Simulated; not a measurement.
# W: geometry relaxation (part 3 of 3)

The same run, continued: W (slab, 17 atoms in the cell); DFT PBE+D3(BJ), scalar-relativistic, plane waves, PAW, spin-polarised; cutoff 420 eV, 6×6×1 k-mesh, Gaussian smearing of 0.1 eV, collinear spins. The structure derives from an entry of the Crystallography Open Database. The input holds or restrains some coordinates.

Geometry of the input (Å; fractional positions):
```
5.4724  0.0000  0.0000
-1.8241  5.1594  0.0000
0.0000  0.0000  25.7023
W  0.2500  0.2500  0.3307
W  0.2500  0.7500  0.3307
W  0.7500  0.2500  0.3307
W  0.7500  0.7500  0.3307
W  0.5000  0.5000  0.4176
W  0.5000  0.0000  0.4176
W  -0.0000  0.5000  0.4176
W  0.0000  0.0000  0.4176
W  0.7500  0.7500  0.5050
W  0.7500  0.2500  0.5050
W  0.2500  0.7500  0.5050
W  0.2500  0.2500  0.5050
W  0.0000  0.0000  0.5896
W  -0.0000  0.5000  0.5896
W  0.5000  0.0000  0.5896
W  0.5000  0.5000  0.5896
W  0.1667  0.8333  0.7017
```

### Trajectory as extended XYZ (Å, eV, eV/Å), 12 frames, from step=1 to step=12
```
17
Lattice="5.4724 0.0000 0.0000 -1.8241 5.1594 0.0000 0.0000 0.0000 25.7023" Properties=species:S:1:pos:R:3:forces:R:3 step=1 energy=-176533.30404
W     0.9121    1.2899    8.5000    0.0064  -0.0025   0.4864
W     0.0000    3.8696    8.5000    0.0005  -0.0003   0.4665
W     3.6483    1.2899    8.5000   -0.0143   0.0101   0.5046
W     2.7362    3.8696    8.5000    0.0045  -0.0052   0.4864
W     1.8241    2.5797   10.7341    0.0051  -0.0036  -0.4297
W     2.7362    0.0000   10.7341    0.0105   0.0084  -0.4357
W    -0.9121    2.5797   10.7341   -0.0045  -0.0127  -0.4357
W     0.0000    0.0000   10.7341   -0.0089   0.0063  -0.4581
W     2.7362    3.8696   12.9801   -0.1033  -0.0780  -0.1515
W     3.6483    1.2899   12.9801    0.0515  -0.0364  -0.2451
W     0.0000    3.8696   12.9801   -0.0201   0.0142  -0.1180
W     0.9121    1.2899   12.9801    0.0392   0.1234  -0.1515
W     0.0000    0.0000   15.1549    0.2384  -0.1686   1.4196
W    -0.9121    2.5797   15.1549    0.0885   0.1637   0.9726
W     2.7362    0.0000   15.1549   -0.1248  -0.1380   0.9726
W     1.8241    2.5797   15.1549   -0.1890   0.1337   0.1559
W    -0.6080    4.2995   18.0349    0.0205  -0.0145  -3.0409
17
Lattice="5.4724 0.0000 0.0000 -1.8241 5.1594 0.0000 0.0000 0.0000 25.7023" Properties=species:S:1:pos:R:3:forces:R:3 step=2 energy=-176534.13943
W     0.9121    1.2899    8.5000    0.0007  -0.0070   0.5000
W     0.0000    3.8696    8.5000    0.0039  -0.0027   0.4876
W     3.6483    1.2899    8.5000   -0.0158   0.0112   0.5203
W     2.7362    3.8696    8.5000    0.0069   0.0017   0.5000
W     1.8241    2.5797   10.7341   -0.0102   0.0072  -0.4157
W     2.7362    0.0000   10.7341   -0.0134   0.0032  -0.4486
W    -0.9121    2.5797   10.7341   -0.0075   0.0116  -0.4486
W     0.0000    0.0000   10.7341    0.0173  -0.0122  -0.4597
W     2.7310    3.8668   12.9795    0.0360   0.0179   0.1525
W     3.6522    1.2871   12.9740    0.0504  -0.0356   0.2187
W    -0.0032    3.8719   12.9831   -0.1227   0.0868   0.1852
W     0.9130    1.2957   12.9795   -0.0048  -0.0399   0.1525
W     0.0038   -0.0027   15.2253    0.3170  -0.2242   1.1050
W    -0.9114    2.5750   15.2018   -0.0542   0.1970   0.8122
W     2.7408    0.0010   15.2018   -0.2038  -0.0145   0.8122
W     1.8123    2.5881   15.1688   -0.0691   0.0489   0.1355
W    -0.6013    4.2947   17.8401    0.0695  -0.0492  -3.8063
17
Lattice="5.4724 0.0000 0.0000 -1.8241 5.1594 0.0000 0.0000 0.0000 25.7023" Properties=species:S:1:pos:R:3:forces:R:3 step=3 energy=-176535.15176
W     0.9121    1.2899    8.5000   -0.0261  -0.0372   0.5256
W     0.0000    3.8696    8.5000    0.0026  -0.0018   0.4978
W     3.6483    1.2899    8.5000   -0.0029   0.0021   0.5500
W     2.7362    3.8696    8.5000    0.0264   0.0370   0.5256
W     1.8241    2.5797   10.7341   -0.0485   0.0343  -0.2580
W     2.7362    0.0000   10.7341    0.0029   0.0119  -0.3026
W    -0.9121    2.5797   10.7341   -0.0102  -0.0067  -0.3026
W     0.0000    0.0000   10.7341    0.0230  -0.0163  -0.4202
W     2.7324    3.8682   12.9916   -0.0156  -0.1313   0.0406
W     3.6546    1.2853   12.9898    0.0226  -0.0159  -0.1381
W    -0.0094    3.8762   12.9979   -0.0026   0.0018   0.0560
W     0.9121    1.2939   12.9916    0.1186   0.0585   0.0406
W     0.0094   -0.0066   15.2648    0.4393  -0.3106   1.7233
W    -0.9167    2.5736   15.2323   -0.0445   0.5869   1.5700
W     2.7404    0.0065   15.2323   -0.5682  -0.1536   1.5700
W     1.8073    2.5916   15.1800   -0.0763   0.0539   0.4488
W    -0.5916    4.2879   17.6456    0.1596  -0.1128  -6.1267
17
Lattice="5.4724 0.0000 0.0000 -1.8241 5.1594 0.0000 0.0000 0.0000 25.7023" Properties=species:S:1:pos:R:3:forces:R:3 step=4 energy=-176536.48784
W     0.9121    1.2899    8.5000   -0.0278  -0.0410   0.5548
W     0.0000    3.8696    8.5000    0.0112  -0.0079   0.4913
W     3.6483    1.2899    8.5000   -0.0092   0.0065   0.5628
W     2.7362    3.8696    8.5000    0.0294   0.0398   0.5548
W     1.8241    2.5797   10.7341   -0.0794   0.0561  -0.2575
W     2.7362    0.0000   10.7341    0.0108   0.0083  -0.2330
W    -0.9121    2.5797   10.7341   -0.0042  -0.0129  -0.2330
W     0.0000    0.0000   10.7341    0.0453  -0.0320  -0.4216
W     2.7322    3.8642   12.9954    0.0019  -0.0639   0.2055
W     3.6559    1.2845   12.9895    0.0605  -0.0428  -0.0445
W    -0.0096    3.8763   13.0031   -0.0383   0.0271   0.2177
W     0.9158    1.2954   12.9954    0.0608   0.0195   0.2055
W     0.0140   -0.0099   15.3080    0.0901  -0.0637   0.8374
W    -0.9195    2.5851   15.2762   -0.0801   0.3944   1.0587
W     2.7286    0.0053   15.2762   -0.3986  -0.0559   1.0587
W     1.8043    2.5937   15.1973   -0.0923   0.0653   0.3626
W    -0.5818    4.2810   17.4510    0.4201  -0.2970  -4.9203
17
Lattice="5.4724 0.0000 0.0000 -1.8241 5.1594 0.0000 0.0000 0.0000 25.7023" Properties=species:S:1:pos:R:3:forces:R:3 step=5 energy=-176537.23970
W     0.9121    1.2899    8.5000   -0.0261  -0.0385   0.5737
W     0.0000    3.8696    8.5000    0.0078  -0.0055   0.4794
W     3.6483    1.2899    8.5000   -0.0067   0.0047   0.5648
W     2.7362    3.8696    8.5000    0.0276   0.0374   0.5737
W     1.8241    2.5797   10.7341   -0.1094   0.0774  -0.1843
W     2.7362    0.0000   10.7341    0.0165   0.0025  -0.1176
W    -0.9121    2.5797   10.7341    0.0032  -0.0164  -0.1176
W     0.0000    0.0000   10.7341    0.0693  -0.0490  -0.3634
W     2.7321    3.8625   13.0082   -0.0195  -0.0571   0.1246
W     3.6591    1.2822   12.9899    0.0129  -0.0091  -0.0532
W    -0.0122    3.8782   13.0169   -0.0233   0.0165   0.1304
W     0.9174    1.2961   13.0082    0.0474   0.0374   0.1246
W     0.0079   -0.0056   15.3195   -0.4697   0.3321  -0.2945
W    -0.9254    2.5970   15.3079   -0.1905  -0.1251  -0.0517
W     2.7154    0.0068   15.3079    0.0544   0.2213  -0.0517
W     1.7990    2.5975   15.2124   -0.1216   0.0860   0.3183
W    -0.5529    4.2605   17.2594    0.7277  -0.5146  -1.6549
17
Lattice="5.4724 0.0000 0.0000 -1.8241 5.1594 0.0000 0.0000 0.0000 25.7023" Properties=species:S:1:pos:R:3:forces:R:3 step=6 energy=-176537.44603
W     0.9121    1.2899    8.5000   -0.0284  -0.0272   0.5673
W     0.0000    3.8696    8.5000    0.0168  -0.0119   0.4604
W     3.6483    1.2899    8.5000   -0.0052   0.0037   0.5416
W     2.7362    3.8696    8.5000    0.0161   0.0359   0.5673
W     1.8241    2.5797   10.7341   -0.2239   0.1583  -0.3963
W     2.7362    0.0000   10.7341   -0.0854   0.0125  -0.3373
W    -0.9121    2.5797   10.7341   -0.0403   0.0764  -0.3373
W     0.0000    0.0000   10.7341    0.0453  -0.0320  -0.4478
W     2.7048    3.8732   12.9961   -0.1527   0.3429  -0.1325
W     3.6368    1.2980   12.9410   -0.1348   0.0953  -0.0331
W    -0.0401    3.8979   13.0041   -0.1455   0.1029  -0.2338
W     0.8981    1.3183   12.9961   -0.3742   0.0296  -0.1325
W    -0.0752    0.0532   15.2748   -0.2978   0.2106  -0.3476
W    -1.0884    2.6086   15.2200    0.6152   0.3822   0.1240
W     2.6501    0.1566   15.2200   -0.1552  -0.7074   0.1240
W     1.6361    2.7127   15.1984    0.2736  -0.1935   0.5718
W    -0.5115    4.2312   17.0911    0.6766  -0.4784  -0.5582
17
Lattice="5.4724 0.0000 0.0000 -1.8241 5.1594 0.0000 0.0000 0.0000 25.7023" Properties=species:S:1:pos:R:3:forces:R:3 step=7 energy=-176537.62251
W     0.9121    1.2899    8.5000   -0.0126  -0.0119   0.5588
W     0.0000    3.8696    8.5000    0.0133  -0.0094   0.4108
W     3.6483    1.2899    8.5000    0.0198  -0.0140   0.5212
W     2.7362    3.8696    8.5000    0.0070   0.0158   0.5588
W     1.8241    2.5797   10.7341   -0.3059   0.2163  -0.5906
W     2.7362    0.0000   10.7341   -0.1664   0.1240  -0.6246
W    -0.9121    2.5797   10.7341   -0.1724   0.1155  -0.6246
W     0.0000    0.0000   10.7341   -0.0666   0.0471  -0.6574
W     2.6836    3.8958   12.9794    0.1000  -0.1832   0.0087
W     3.6140    1.3141   12.9131    0.0060  -0.0043   0.1430
W    -0.0571    3.9099   12.9611    0.2365  -0.1672   0.1768
W     0.8698    1.3307   12.9794    0.2061  -0.0332   0.0087
W    -0.0331    0.0234   15.2283   -0.2447   0.1731  -0.2392
W    -1.0103    2.5817   15.1564   -0.0488   0.1493  -0.0659
W     2.7016    0.0919   15.1564   -0.1570  -0.0038  -0.0659
W     1.7042    2.6645   15.2266   -0.0160   0.0113  -0.1339
W    -0.3796    4.1380   16.9823    0.6016  -0.4254   0.6149
17
Lattice="5.4724 0.0000 0.0000 -1.8241 5.1594 0.0000 0.0000 0.0000 25.7023" Properties=species:S:1:pos:R:3:forces:R:3 step=8 energy=-176537.71933
W     0.9121    1.2899    8.5000   -0.0149  -0.0048   0.5542
W     0.0000    3.8696    8.5000    0.0087  -0.0062   0.4126
W     3.6483    1.2899    8.5000    0.0106  -0.0075   0.5378
W     2.7362    3.8696    8.5000   -0.0004   0.0156   0.5542
W     1.8241    2.5797   10.7341   -0.1825   0.1290  -0.5201
W     2.7362    0.0000   10.7341   -0.0582   0.0464  -0.5819
W    -0.9121    2.5797   10.7341   -0.0632   0.0394  -0.5819
W     0.0000    0.0000   10.7341    0.0654  -0.0462  -0.5682
W     2.7162    3.8771   12.9848    0.0679  -0.1152  -0.0307
W     3.6408    1.2951   12.9162   -0.0462   0.0326   0.0738
W    -0.0201    3.8838   12.9674    0.0684  -0.0483   0.0577
W     0.8983    1.3062   12.9848    0.1313  -0.0256  -0.0307
W     0.0261   -0.0184   15.2493   -0.1293   0.0914  -0.1393
W    -0.9681    2.5431   15.1492   -0.0264   0.1733   0.0834
W     2.7521    0.0651   15.1492   -0.1722  -0.0329   0.0834
W     1.7438    2.6365   15.2409   -0.0013   0.0009  -0.1445
W    -0.2163    4.0225   16.9840    0.3422  -0.2420   0.2407
17
Lattice="5.4724 0.0000 0.0000 -1.8241 5.1594 0.0000 0.0000 0.0000 25.7023" Properties=species:S:1:pos:R:3:forces:R:3 step=9 energy=-176537.76266
W     0.9121    1.2899    8.5000   -0.0073  -0.0022   0.5492
W     0.0000    3.8696    8.5000    0.0031  -0.0022   0.4209
W     3.6483    1.2899    8.5000    0.0007  -0.0005   0.5538
W     2.7362    3.8696    8.5000   -0.0004   0.0076   0.5492
W     1.8241    2.5797   10.7341   -0.1199   0.0848  -0.4952
W     2.7362    0.0000   10.7341    0.0038   0.0147  -0.5552
W    -0.9121    2.5797   10.7341   -0.0126  -0.0085  -0.5552
W     0.0000    0.0000   10.7341    0.1258  -0.0889  -0.5146
W     2.7341    3.8689   12.9862    0.0474  -0.0437  -0.0182
W     3.6514    1.2876   12.9221   -0.0319   0.0225   0.0185
W    -0.0005    3.8700   12.9712   -0.0121   0.0085   0.0282
W     0.9120    1.2921   12.9862    0.0570  -0.0301  -0.0182
W     0.0643   -0.0455   15.2569   -0.1205   0.0852  -0.0624
W    -0.9441    2.5276   15.1534   -0.0045   0.0158  -0.0024
W     2.7747    0.0476   15.1534   -0.0164  -0.0010  -0.0024
W     1.7687    2.6189   15.2476    0.0009  -0.0006  -0.0564
W    -0.0530    3.9071   16.9867    0.0869  -0.0614   0.1604
17
Lattice="5.4724 0.0000 0.0000 -1.8241 5.1594 0.0000 0.0000 0.0000 25.7023" Properties=species:S:1:pos:R:3:forces:R:3 step=10 energy=-176537.76758
W     0.9121    1.2899    8.5000    0.0000  -0.0004   0.5469
W     0.0000    3.8696    8.5000    0.0001  -0.0001   0.4243
W     3.6483    1.2899    8.5000   -0.0005   0.0004   0.5568
W     2.7362    3.8696    8.5000    0.0004   0.0001   0.5469
W     1.8241    2.5797   10.7341   -0.1204   0.0852  -0.4963
W     2.7362    0.0000   10.7341    0.0085   0.0134  -0.5395
W    -0.9121    2.5797   10.7341   -0.0098  -0.0125  -0.5395
W     0.0000    0.0000   10.7341    0.1215  -0.0859  -0.5000
W     2.7360    3.8698   12.9855    0.0073  -0.0052  -0.0026
W     3.6489    1.2894   12.9256   -0.0132   0.0093  -0.0191
W    -0.0004    3.8699   12.9735    0.0010  -0.0007  -0.0040
W     0.9118    1.2900   12.9855    0.0073  -0.0051  -0.0026
W     0.0549   -0.0388   15.2506    0.0246  -0.0174   0.0200
W    -0.9443    2.5332   15.1575    0.0095   0.0303   0.0215
W     2.7693    0.0459   15.1575   -0.0254  -0.0190   0.0215
W     1.7691    2.6186   15.2480   -0.0060   0.0042   0.0427
W     0.0027    3.8677   17.0002   -0.0047   0.0033  -0.0770
17
Lattice="5.4724 0.0000 0.0000 -1.8241 5.1594 0.0000 0.0000 0.0000 25.7023" Properties=species:S:1:pos:R:3:forces:R:3 step=11 energy=-176537.76779
W     0.9121    1.2899    8.5000   -0.0001   0.0000   0.5483
W     0.0000    3.8696    8.5000    0.0001  -0.0001   0.4227
W     3.6483    1.2899    8.5000   -0.0001   0.0001   0.5559
W     2.7362    3.8696    8.5000    0.0000   0.0001   0.5483
W     1.8241    2.5797   10.7341   -0.1224   0.0866  -0.4967
W     2.7362    0.0000   10.7341    0.0083   0.0120  -0.5416
W    -0.9121    2.5797   10.7341   -0.0085  -0.0118  -0.5416
W     0.0000    0.0000   10.7341    0.1223  -0.0865  -0.4973
W     2.7362    3.8697   12.9859   -0.0007  -0.0013   0.0018
W     3.6483    1.2899   12.9246    0.0000   0.0000   0.0062
W     0.0000    3.8696   12.9736    0.0002  -0.0002  -0.0022
W     0.9120    1.2898   12.9859    0.0010   0.0011   0.0018
W     0.0560   -0.0396   15.2524   -0.0054   0.0038  -0.0150
W    -0.9448    2.5336   15.1569   -0.0010  -0.0052   0.0003
W     2.7688    0.0462   15.1569    0.0045   0.0027   0.0003
W     1.7683    2.6192   15.2519    0.0019  -0.0013  -0.0118
W     0.0000    3.8695   16.9963    0.0000   0.0000   0.0207
17
Lattice="5.4724 0.0000 0.0000 -1.8241 5.1594 0.0000 0.0000 0.0000 25.7023" Properties=species:S:1:pos:R:3:forces:R:3 step=12 energy=-176537.76779
W     0.9121    1.2899    8.5000   -0.0001   0.0000   0.5483
W     0.0000    3.8696    8.5000    0.0001  -0.0001   0.4227
W     3.6483    1.2899    8.5000   -0.0001   0.0001   0.5559
W     2.7362    3.8696    8.5000    0.0000   0.0001   0.5483
W     1.8241    2.5797   10.7341   -0.1224   0.0866  -0.4967
W     2.7362    0.0000   10.7341    0.0083   0.0120  -0.5416
W    -0.9121    2.5797   10.7341   -0.0085  -0.0118  -0.5416
W     0.0000    0.0000   10.7341    0.1223  -0.0865  -0.4973
W     2.7362    3.8697   12.9859   -0.0007  -0.0013   0.0018
W     3.6483    1.2899   12.9246    0.0000   0.0000   0.0062
W     0.0000    3.8696   12.9736    0.0002  -0.0002  -0.0022
W     0.9120    1.2898   12.9859    0.0010   0.0011   0.0018
W     0.0560   -0.0396   15.2524   -0.0054   0.0038  -0.0150
W    -0.9448    2.5336   15.1569   -0.0010  -0.0052   0.0002
W     2.7688    0.0462   15.1569    0.0045   0.0027   0.0002
W     1.7683    2.6192   15.2519    0.0019  -0.0013  -0.0118
W     0.0000    3.8695   16.9963    0.0000   0.0000   0.0207
```

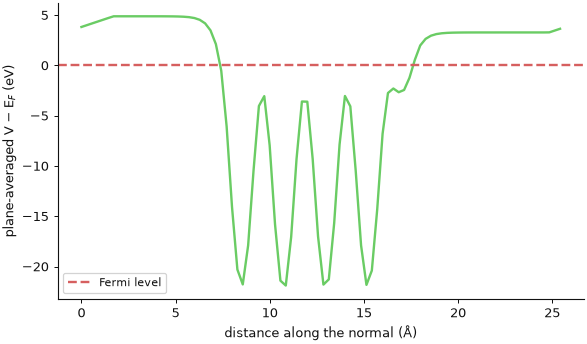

*Plane average of the electrostatic potential energy of an electron across the cell, from the Fermi level.*

The vacuum level lies 3.28 eV above the Fermi level on the upper side and 4.88 eV on the lower.

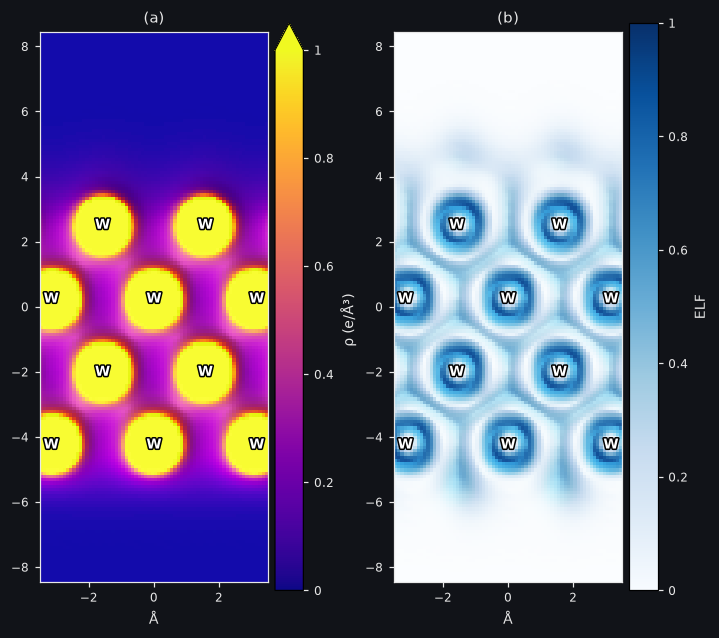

*(a) valence charge density (pseudo); (b) ELF on the (11̄0) plane of the calculation cell, a cut from vacuum to vacuum.*

Atoms in the plane: W. W–W (2.75 Å): the density is about 0.41 e/Å³ at the midpoint; the ELF is about 0.35 at the midpoint, as expected for metallic bonding. The density dies away to nearly zero in the vacuum. The strong features right at W lie inside the PAW spheres (semicore, d or f shells) and say nothing about bonding. In a PAW calculation such maps are meaningful between the atoms, not at the nuclei.

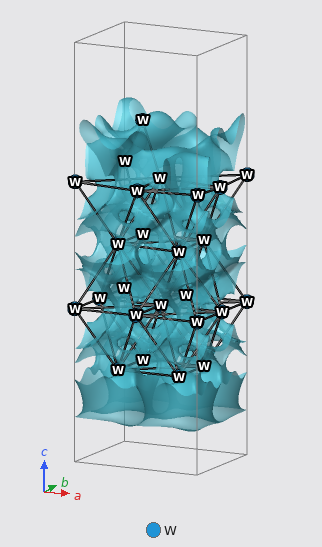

*Isosurface of the ELF at 0.4 (cyan), seen slightly off an axis. Core shells and regions of very low density are left out. Sticks mark near contacts.*

Along the contacts the grid gives the following. W–W (2.46 Å): the ELF is about 0.45 at the midpoint, which marks metallic bonding. W–W (2.70 Å): the ELF is about 0.40 at the midpoint, as expected for nearly free electrons, as in a simple metal.

### Summary

| quantity | value |
| --- | --- |
| outcome | converged under the restraints of the input |
| electrons treated | 238 |
| free energy | −176537.7678 eV |
| work function, top face | 3.28 eV |
| work function, bottom face | 4.88 eV |
| Fermi energy | 5.901 eV |
| gap on the k-point mesh | none (metallic) |
| net moment of the cell | 0.00 μB |
| integrated absolute moment | 0.00 μB |
| final volume | 725.69 Å³ |
| work function (upper face) | 3.28 eV |
| largest force (length of the vector) at the end, held atoms and coordinates included | 0.556 eV/Å |
| hardware | 4 threads of Intel Xeon @ 2.90GHz (Ice Lake), 192 GiB of memory available, shared host |
| wall time | 41 min (CPU time 2.6 h) |
| peak memory | 3.4 GiB |

### Notes

Warnings of the run: starting moments were lost or changed; the exchange-correlation potential is rough where the density is thin. Spin–orbit coupling is left out, which matters for W.
